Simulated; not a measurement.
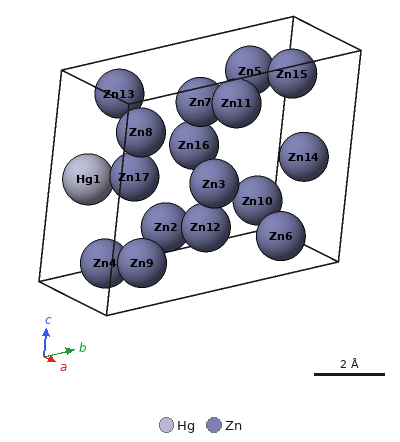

Fig. 1: The structure as given in the input (spheres-only view of the cell of the calculation, seen slightly off an axis; atoms are numbered from 1 in the order of the input).

## Run report: Zn$_{16}$Hg, nudged elastic band (part 1 of 3)

- system: Zn$_{16}$Hg (defect cell, 17 atoms in the cell)
- method: DFT PBE, scalar-relativistic, plane waves, PAW, no spin polarisation

The structure derives from an entry of the Crystallography Open Database. It belongs to a series of runs on one base structure; here: climbing-image band for the jump of Hg by 2.29 A. Figures and captions count atoms from 1; the log counts them from 0 in places.

**The program's output**
```
Warning: neb: disabling space-group detection — the band's intermediate images generally break the endpoint symmetry, so no spatial operation reduces the k-mesh or symmetrises the density, except that a semilocal band can use its path's symmetry ahead of convergence; time reversal is kept, so that k and −k are solved as one point where they differ and the mesh holds both, and exact exchange and, on two spinor components, a DFT+U term hold to it where the run has them: on two components no moment then forms, and a state that bears one, which a typed moment (crystal.atoms[].spin; refused beside efield: under a hybrid functional) reaches, can lie lower, under hf by electronvolts; crystal.symmetry.detect: false (a key that needs symmetry detection or time reversal refuses this as the deck is read) with time_reversal: false beside it drops time reversal too
Engine: dft, x86_64-unknown-linux-gnu
Pseudopotentials: kind: paw
Pseudopotential: Hg, paw, valence charge 20, recommended cutoff 420 eV (normal), Hg.paw
Pseudopotential: Zn, paw, valence charge 12, recommended cutoff 420 eV (normal), Zn.paw
Functional definition: PBE
  parameter kappa = 0.804
  parameter beta = 0.06672455060314922
  exchange = pbe_x(kappa = kappa, mu = beta*pi^2/3)
  correlation = pbe_c(beta = beta)
parallel-image band execution: 4 concurrent image workers
NEB image 0
Crystal: 17 atoms, lattice volume = 276.076 Å³
Basis set: ecut = 420 eV, 5411 PW (Γ), exchange–correlation on 96×96×96 points (8 copies of the dense FFT grid, shifted against one another)
Bands: 128, of which v1, the nominal top of the filled ones, is band 106 counted from 1 (105 counted from 0)
Symmetry: 1 space group operations
k-points: 32 of 64 (time reversal used)
Non-local potential: Hg, projectors of the file, l = 0: 3, l = 1: 2, l = 2: 2, l = 3: 1
Non-local potential: Zn, projectors of the file, l = 0: 2, l = 1: 2, l = 2: 3, l = 3: 1
PAW form: soft (Blöchl's): semilocal exchange-correlation on the pseudo side does not see the compensation charge
PAW one-centre angular grid: Hg, 590 points (default); XC on 64 Gauss nodes
PAW one-centre angular grid: Zn, 590 points (default); XC on 64 Gauss nodes
Initial density: superposition of atomic densities (neutral atoms: chi_scale 0, normalization atom), corrected by the library's trained network
Initial wavefunctions: pseudopotential atomic-orbital guess
Functional: x = pbe(κ = 0.804, μ = 0.2195149727645171), c = pbe(β = 0.06672455060314922)
SCF iter   1: F=—  HF=-66917.294582 eV  |F-HF|=—  |Δ(HF+E_count)|=         —  Δρ=1.54e-3  dr2=1.15e-2  ethr=1.77e-3  ⟨swp⟩=5.9  Hψ=14853  notcnv=0  defer=140
preconditioner: auto → Kerker (q_TF=auto, 2.611 Å⁻¹)  [metal: Δε(μ)=0.031 eV  Ē_g=10.682 eV  σ=0.100 eV  W_gap=0.17  n_scr=88 (ndim 8)  ℏωp=31.9 eV  f_vac=0.007  D(μ)=4.74/eV (n_scr^D=20)]
SCF iter   2: F=—  HF=-66917.297561 eV  |F-HF|=—  |Δ(HF+E_count)|=   2.98e-3  Δρ=9.05e-4  dr2=4.68e-3  ethr=5.41e-6  ⟨swp⟩=2.0  Hψ=8108  notcnv=0  defer=163
SCF iter   3: F=—  HF=-66917.297237 eV  |F-HF|=—  |Δ(HF+E_count)|=   3.23e-4  Δρ=6.59e-4  dr2=2.09e-3  ethr=2.21e-6  ⟨swp⟩=2.0  Hψ=6783  notcnv=0  defer=163
SCF iter   4: F=—  HF=-66917.296687 eV  |F-HF|=—  |Δ(HF+E_count)|=   5.50e-4  Δρ=1.72e-4  dr2=1.36e-4  ethr=9.85e-7  ⟨swp⟩=2.0  Hψ=6824  notcnv=0  defer=163
SCF iter   5: F=—  HF=-66917.296690 eV  |F-HF|=—  |Δ(HF+E_count)|=   2.62e-6  Δρ=7.95e-5  dr2=2.65e-5  ethr=6.44e-8  ⟨swp⟩=2.0  Hψ=7024  notcnv=0  defer=163
SCF iter   6: F=—  HF=-66917.296638 eV  |F-HF|=—  |Δ(HF+E_count)|=   5.16e-5  Δρ=5.54e-5  dr2=9.22e-6  ethr=1.25e-8  ⟨swp⟩=2.0  Hψ=6882  notcnv=0  defer=163
SCF iter   7: F=—  HF=-66917.296636 eV  |F-HF|=—  |Δ(HF+E_count)|=   2.16e-6  Δρ=3.33e-5  dr2=4.20e-6  ethr=4.35e-9  ⟨swp⟩=2.0  Hψ=6903  notcnv=0  defer=163
SCF iter   8: F=—  HF=-66917.296636 eV  |F-HF|=—  |Δ(HF+E_count)|=   2.15e-7  Δρ=1.35e-5  dr2=1.17e-6  ethr=1.98e-9  ⟨swp⟩=2.8  Hψ=6877  notcnv=0  defer=163
SCF iter   9: F=—  HF=-66917.296636 eV  |F-HF|=—  |Δ(HF+E_count)|=   2.90e-8  Δρ=5.08e-6  dr2=1.33e-7  ethr=5.53e-10  ⟨swp⟩=2.0  Hψ=6632  notcnv=0  defer=163
SCF iter  10: F=-66917.296636 eV  HF=-66917.296636 eV  |F-HF|=1.22e-7  |Δ(HF+E_count)|=   2.75e-8  Δρ=5.78e-6  dr2=6.65e-8  ethr=4.72e-11  ⟨swp⟩=5.0  Hψ=16971  notcnv=0
SCF 1 converged in 10 iterations: F = -66917.296636 eV  dr2 = 6.65e-8
  greatest PAW one-centre occupation: 1.000 electrons in one spin orbital (limit 2), on the Hg atom at site 0 (counted from 0), in its partial waves of l = 0
NSCF: frozen V_eff on 32 k-points
NEB image 6
SCF iter   1: F=—  HF=-66917.294365 eV  |F-HF|=—  |Δ(HF+E_count)|=         —  Δρ=1.54e-3  dr2=1.14e-2  ethr=1.77e-3  ⟨swp⟩=6.0  Hψ=14897  notcnv=0  defer=134
preconditioner: auto → Kerker (q_TF=auto, 2.611 Å⁻¹)  [metal: Δε(μ)=0.030 eV  Ē_g=10.681 eV  σ=0.100 eV  W_gap=0.17  n_scr=88 (ndim 8)  ℏωp=31.9 eV  f_vac=0.007  D(μ)=4.72/eV (n_scr^D=20)]
SCF iter   2: F=—  HF=-66917.297353 eV  |F-HF|=—  |Δ(HF+E_count)|=   2.99e-3  Δρ=9.05e-4  dr2=4.67e-3  ethr=5.39e-6  ⟨swp⟩=2.0  Hψ=8109  notcnv=0  defer=155
SCF iter   3: F=—  HF=-66917.297025 eV  |F-HF|=—  |Δ(HF+E_count)|=   3.29e-4  Δρ=6.59e-4  dr2=2.08e-3  ethr=2.20e-6  ⟨swp⟩=2.0  Hψ=6783  notcnv=0  defer=155
SCF iter   4: F=—  HF=-66917.296477 eV  |F-HF|=—  |Δ(HF+E_count)|=   5.48e-4  Δρ=1.72e-4  dr2=1.36e-4  ethr=9.80e-7  ⟨swp⟩=2.0  Hψ=6843  notcnv=0  defer=155
SCF iter   5: F=—  HF=-66917.296482 eV  |F-HF|=—  |Δ(HF+E_count)|=   5.09e-6  Δρ=7.93e-5  dr2=2.65e-5  ethr=6.43e-8  ⟨swp⟩=2.0  Hψ=7024  notcnv=0  defer=155
SCF iter   6: F=—  HF=-66917.296435 eV  |F-HF|=—  |Δ(HF+E_count)|=   4.71e-5  Δρ=5.53e-5  dr2=9.21e-6  ethr=1.25e-8  ⟨swp⟩=2.0  Hψ=6878  notcnv=0  defer=155
SCF iter   7: F=—  HF=-66917.296433 eV  |F-HF|=—  |Δ(HF+E_count)|=   2.14e-6  Δρ=3.35e-5  dr2=4.23e-6  ethr=4.35e-9  ⟨swp⟩=2.0  Hψ=6904  notcnv=0  defer=155
SCF iter   8: F=—  HF=-66917.296433 eV  |F-HF|=—  |Δ(HF+E_count)|=   2.27e-7  Δρ=1.36e-5  dr2=1.18e-6  ethr=1.99e-9  ⟨swp⟩=2.8  Hψ=6877  notcnv=0  defer=155
SCF iter   9: F=—  HF=-66917.296433 eV  |F-HF|=—  |Δ(HF+E_count)|=   2.61e-8  Δρ=5.06e-6  dr2=1.34e-7  ethr=5.59e-10  ⟨swp⟩=2.0  Hψ=6669  notcnv=0  defer=155
SCF iter  10: F=-66917.296432 eV  HF=-66917.296433 eV  |F-HF|=1.24e-7  |Δ(HF+E_count)|=   2.79e-8  Δρ=5.81e-6  dr2=6.68e-8  ethr=4.72e-11  ⟨swp⟩=5.0  Hψ=16974  notcnv=0
SCF 2 converged in 10 iterations: F = -66917.296432 eV  dr2 = 6.68e-8
[... from here on the iterations of each SCF are left out, up to the last one ...]
NSCF: frozen V_eff on 32 k-points
NEB end point (image 0): max|allowed force component| = 4.959e-3 eV/Å (the criterion of neb.relax_end_points is 1.000e-2)
NEB end point (image 6): max|allowed force component| = 6.338e-3 eV/Å (the criterion of neb.relax_end_points is 1.000e-2)
NEB image 1
preconditioner: auto → Kerker (q_TF=auto, 2.611 Å⁻¹)  [metal: Δε(μ)=0.046 eV  Ē_g=10.679 eV  σ=0.100 eV  W_gap=0.25  n_scr=88 (ndim 8)  ℏωp=31.9 eV  f_vac=0.005  D(μ)=3.23/eV (n_scr^D=14)]
SCF 3 converged in 10 iterations: F = -66917.109489 eV  dr2 = 5.26e-8
NEB image 2
preconditioner: auto → Resta (q_TF=auto, 2.611 Å⁻¹)  ε∞=9.9  [insulator: Δε(μ)=0.141 eV  Ē_g=10.683 eV  σ=0.100 eV  W_gap=0.50  n_scr=88 (ndim 8)  ℏωp=31.9 eV  f_vac=0.001  D(μ)=2.50/eV (n_scr^D=14)  ε∞_Penn≈9.9]
SCF 4 converged in 8 iterations: F = -66916.758089 eV  dr2 = 8.37e-8
NEB image 3
preconditioner: auto → Resta (q_TF=auto, 2.611 Å⁻¹)  ε∞=9.9  [insulator: Δε(μ)=0.161 eV  Ē_g=10.684 eV  σ=0.100 eV  W_gap=0.64  n_scr=88 (ndim 8)  ℏωp=31.9 eV  f_vac=0.000  D(μ)=2.63/eV (n_scr^D=14)  ε∞_Penn≈9.9]
SCF 5 converged in 8 iterations: F = -66916.582587 eV  dr2 = 5.64e-8
NEB image 4
preconditioner: auto → Resta (q_TF=auto, 2.611 Å⁻¹)  ε∞=9.9  [insulator: Δε(μ)=0.140 eV  Ē_g=10.683 eV  σ=0.100 eV  W_gap=0.50  n_scr=88 (ndim 8)  ℏωp=31.9 eV  f_vac=0.001  D(μ)=2.49/eV (n_scr^D=14)  ε∞_Penn≈9.9]
SCF 6 converged in 8 iterations: F = -66916.758249 eV  dr2 = 8.47e-8
NEB image 5
preconditioner: auto → Kerker (q_TF=auto, 2.611 Å⁻¹)  [metal: Δε(μ)=0.047 eV  Ē_g=10.679 eV  σ=0.100 eV  W_gap=0.25  n_scr=88 (ndim 8)  ℏωp=31.9 eV  f_vac=0.005  D(μ)=3.22/eV (n_scr^D=14)]
SCF 7 converged in 10 iterations: F = -66917.109444 eV  dr2 = 5.34e-8
NEB iter   1: max|band force component| = 1.643e0 eV/Å  barrier→ = 0.7140 eV  barrier← = 0.7138 eV  Δτ_max = 0.1488 Å  (64 SCF iters)
NEB image 1
Initial density: handed on by an earlier stage of this run
Initial wavefunctions: those handed on with the density
preconditioner: auto → Kerker (q_TF=auto, 2.611 Å⁻¹)  [metal: Δε(μ)=0.039 eV  Ē_g=10.669 eV  σ=0.100 eV  W_gap=0.22  n_scr=88 (ndim 8)  ℏωp=31.9 eV  f_vac=0.005  D(μ)=3.78/eV (n_scr^D=14)]
SCF 8 converged in 9 iterations: F = -66917.217635 eV  dr2 = 6.08e-8
NEB image 2
preconditioner: auto → Kerker (q_TF=auto, 2.611 Å⁻¹)  [metal: Δε(μ)=0.025 eV  Ē_g=10.661 eV  σ=0.100 eV  W_gap=0.14  n_scr=88 (ndim 8)  ℏωp=31.9 eV  f_vac=0.001  D(μ)=2.78/eV (n_scr^D=14)]
SCF 9 converged in 10 iterations: F = -66917.045965 eV  dr2 = 2.55e-8
NEB image 3
preconditioner: auto → Resta (q_TF=auto, 2.611 Å⁻¹)  ε∞=10.0  [insulator: Δε(μ)=0.137 eV  Ē_g=10.662 eV  σ=0.100 eV  W_gap=0.55  n_scr=88 (ndim 8)  ℏωp=31.9 eV  f_vac=0.000  D(μ)=2.68/eV (n_scr^D=14)  ε∞_Penn≈10.0]
SCF 10 converged in 8 iterations: F = -66916.957634 eV  dr2 = 9.07e-8
NEB image 4
preconditioner: auto → Kerker (q_TF=auto, 2.611 Å⁻¹)  [metal: Δε(μ)=0.023 eV  Ē_g=10.661 eV  σ=0.100 eV  W_gap=0.13  n_scr=88 (ndim 8)  ℏωp=31.9 eV  f_vac=0.001  D(μ)=2.77/eV (n_scr^D=14)]
SCF 11 converged in 10 iterations: F = -66917.046286 eV  dr2 = 2.52e-8
NEB image 5
preconditioner: auto → Kerker (q_TF=auto, 2.611 Å⁻¹)  [metal: Δε(μ)=0.038 eV  Ē_g=10.669 eV  σ=0.100 eV  W_gap=0.21  n_scr=88 (ndim 8)  ℏωp=31.9 eV  f_vac=0.005  D(μ)=3.79/eV (n_scr^D=14)]
SCF 12 converged in 9 iterations: F = -66917.217633 eV  dr2 = 5.90e-8
NEB iter   2: max|band force component| = 4.307e-1 eV/Å  barrier→ = 0.3390 eV  barrier← = 0.3388 eV  CI = image 3  Δτ_max = 0.0790 Å  (46 SCF iters)
[... from here on the SCF iterations and repeated set-up lines of each step are left out, up to the last step ...]
NEB image 1
SCF 13 converged in 9 iterations: F = -66917.243406 eV  dr2 = 2.81e-8
NEB image 2
SCF 14 converged in 9 iterations: F = -66917.120242 eV  dr2 = 3.28e-8
NEB image 3
SCF 15 converged in 9 iterations: F = -66917.049659 eV  dr2 = 1.60e-8
NEB image 4
SCF 16 converged in 9 iterations: F = -66917.120377 eV  dr2 = 3.25e-8
NEB image 5
SCF 17 converged in 9 iterations: F = -66917.243276 eV  dr2 = 2.80e-8
NEB iter   3: max|band force component| = 1.333e-1 eV/Å  barrier→ = 0.2470 eV  barrier← = 0.2468 eV  CI = image 3  Δτ_max = 0.0845 Å  (45 SCF iters)
NEB image 1
SCF 18 converged in 8 iterations: F = -66917.249428 eV  dr2 = 6.61e-8
NEB image 2
SCF 19 converged in 9 iterations: F = -66917.140637 eV  dr2 = 2.14e-8
NEB image 3
SCF 20 converged in 9 iterations: F = -66917.078007 eV  dr2 = 1.51e-8
NEB image 4
SCF 21 converged in 9 iterations: F = -66917.140511 eV  dr2 = 2.07e-8
NEB image 5
SCF 22 converged in 8 iterations: F = -66917.249055 eV  dr2 = 6.23e-8
NEB iter   4: max|band force component| = 8.402e-2 eV/Å  barrier→ = 0.2186 eV  barrier← = 0.2184 eV  CI = image 3  Δτ_max = 0.1267 Å  (43 SCF iters)
NEB image 1
SCF 23 converged in 8 iterations: F = -66917.253402 eV  dr2 = 8.84e-8
NEB image 2
SCF 24 converged in 8 iterations: F = -66917.150703 eV  dr2 = 8.93e-8
NEB image 3
SCF 25 converged in 8 iterations: F = -66917.090623 eV  dr2 = 3.19e-8
NEB image 4
SCF 26 converged in 8 iterations: F = -66917.150429 eV  dr2 = 8.45e-8
NEB image 5
SCF 27 converged in 8 iterations: F = -66917.252598 eV  dr2 = 7.98e-8
NEB iter   5: max|band force component| = 4.089e-2 eV/Å  barrier→ = 0.2060 eV  barrier← = 0.2058 eV  CI = image 3  Δτ_max = 0.1422 Å  (40 SCF iters)
NEB image 3
SCF 28 converged in 8 iterations: F = -66917.098212 eV  dr2 = 9.30e-8
NEB iter   6: max|band force component| = 2.253e-1 eV/Å  barrier→ = 0.1984 eV  barrier← = 0.1982 eV  CI = image 3  Δτ_max = 0.1614 Å  (8 SCF iters)
NEB image 1
SCF 29 converged in 8 iterations: F = -66917.251893 eV  dr2 = 6.21e-8
NEB image 2
SCF 30 converged in 9 iterations: F = -66917.155320 eV  dr2 = 3.89e-8
NEB image 3
SCF 31 converged in 9 iterations: F = -66917.106044 eV  dr2 = 1.67e-8
NEB image 4
SCF 32 converged in 9 iterations: F = -66917.155034 eV  dr2 = 3.59e-8
NEB image 5
SCF 33 converged in 8 iterations: F = -66917.250394 eV  dr2 = 5.23e-8
NEB iter   7: max|band force component| = 5.700e-2 eV/Å  barrier→ = 0.1906 eV  barrier← = 0.1904 eV  CI = image 3  Δτ_max = 0.1982 Å  (43 SCF iters)
NEB image 1
SCF 34 converged in 8 iterations: F = -66917.247669 eV  dr2 = 8.56e-8
NEB image 2
SCF 35 converged in 9 iterations: F = -66917.161061 eV  dr2 = 4.15e-8
NEB image 3
SCF 36 converged in 9 iterations: F = -66917.113394 eV  dr2 = 2.21e-8
NEB image 4
SCF 37 converged in 9 iterations: F = -66917.161378 eV  dr2 = 4.23e-8
NEB image 5
SCF 38 converged in 8 iterations: F = -66917.246231 eV  dr2 = 9.84e-8
NEB iter   8: max|band force component| = 1.120e-1 eV/Å  barrier→ = 0.1832 eV  barrier← = 0.1830 eV  CI = image 3  Δτ_max = 0.0998 Å  (43 SCF iters)
NEB image 1
SCF 39 converged in 9 iterations: F = -66917.245171 eV  dr2 = 3.09e-8
NEB image 2
SCF 40 converged in 9 iterations: F = -66917.165003 eV  dr2 = 3.36e-8
NEB image 3
SCF 41 converged in 8 iterations: F = -66917.117710 eV  dr2 = 4.26e-8
NEB image 4
SCF 42 converged in 9 iterations: F = -66917.164838 eV  dr2 = 2.65e-8
NEB image 5
SCF 43 converged in 9 iterations: F = -66917.244373 eV  dr2 = 4.16e-8
NEB iter   9: max|band force component| = 1.294e-1 eV/Å  barrier→ = 0.1789 eV  barrier← = 0.1787 eV  CI = image 3  Δτ_max = 0.0499 Å  (44 SCF iters)
NEB image 1
SCF 44 converged in 8 iterations: F = -66917.248968 eV  dr2 = 3.28e-8
NEB image 2
SCF 45 converged in 8 iterations: F = -66917.170918 eV  dr2 = 3.50e-8
NEB image 3
SCF 46 converged in 8 iterations: F = -66917.121130 eV  dr2 = 2.10e-8
NEB image 4
SCF 47 converged in 8 iterations: F = -66917.170858 eV  dr2 = 3.40e-8
NEB image 5
SCF 48 converged in 8 iterations: F = -66917.249132 eV  dr2 = 3.04e-8
NEB iter  10: max|band force component| = 5.066e-2 eV/Å  barrier→ = 0.1755 eV  barrier← = 0.1753 eV  CI = image 3  Δτ_max = 0.0991 Å  (40 SCF iters)
NEB image 1
SCF 49 converged in 10 iterations: F = -66917.257385 eV  dr2 = 4.96e-8
NEB image 2
SCF 50 converged in 8 iterations: F = -66917.178623 eV  dr2 = 4.36e-8
NEB image 3
SCF 51 converged in 8 iterations: F = -66917.122398 eV  dr2 = 1.57e-8
NEB image 4
SCF 52 converged in 8 iterations: F = -66917.176930 eV  dr2 = 2.44e-8
NEB image 5
SCF 53 converged in 9 iterations: F = -66917.257764 eV  dr2 = 5.75e-8
NEB iter  11: max|band force component| = 5.628e-2 eV/Å  barrier→ = 0.1742 eV  barrier← = 0.1740 eV  CI = image 3  Δτ_max = 0.0398 Å  (43 SCF iters)
```

Cost: the PBE path search behind this (17 atoms in its input) took 29 min of wall time on 4 threads of Intel Xeon 6975P-C (Granite Rapids), with a peak memory of 4.8 GiB. Command: `dft run input.yaml --threads 4 --pin off --max-ram 8192MiB --backend cpu --events-out ev --progress --plain --runs-dir out`. The host was shared with other jobs. The program was a development build.
